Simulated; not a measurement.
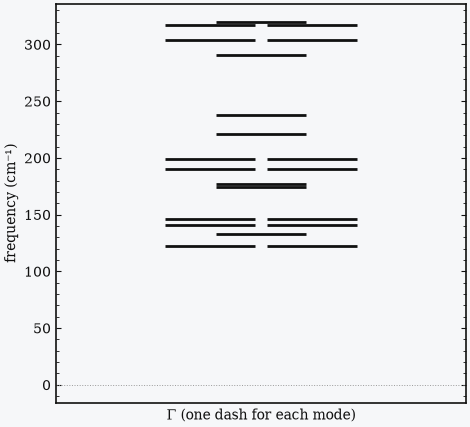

The figure shows the zone-centre optical phonon frequencies (the three acoustic modes are left out) for AlCu₃, space group P6_3/mmc (No. 194).

Cell as given: a = 5.083 Å, b = 5.083 Å, c = 4.128 Å, α = 90.00°, β = 90.00°, γ = 120.00°; 8 atoms.

Calculation: harmonic phonon frequencies at the zone centre with atoms at rest in the given cell, without the long-range term of polar modes, the three translations left out, imaginary frequencies are negative; plane waves with PAW datasets, Γ-centred k mesh. Level: LDA, no spin polarisation.

- wave cutoff: 420 eV
- k mesh: 12×12×8
- occupations: Fermi–Dirac
- smearing width: 0.15 eV
- pressure: 0 GPa
- phonon method: linear response

This calculation gives: highest mode 319.9 cm⁻¹ and lowest optical mode 122.4 cm⁻¹.

Now the cell is expanded by 2.0 % in volume, to 11.78 Å³/atom, with its shape relaxed. What happens?

The highest mode falls from 319.9 to 307.2 cm⁻¹ (−4.0 %) and the lowest optical mode falls from 122.4 to 118.3 cm⁻¹ (−3.3 %). The shift of the highest mode amounts to a Grüneisen parameter of 2.05.

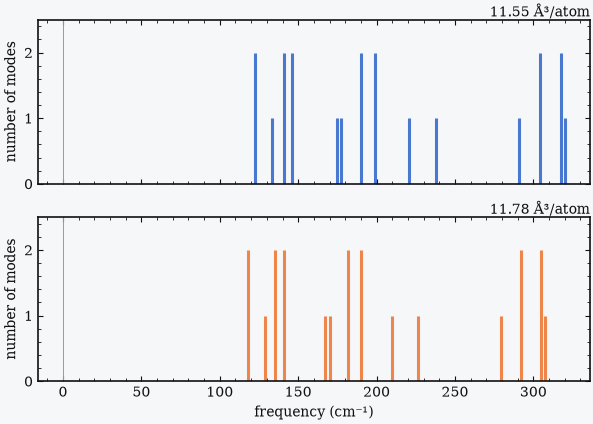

The two results together.

For both, limits of the calculation: metal sensitive to the k mesh.

One of the runs behind this, the LDA phonon run, took 22 min (wall time) on 2 threads of virtual AMD Turin (Zen 5), with a peak memory of 5.2 GiB. Command: `dft run input.yaml --threads 2 --pin off --max-ram 6144MiB --backend cpu --events-out ev --progress --plain --runs-dir out`. The host was shared with other jobs. The program was a development build.
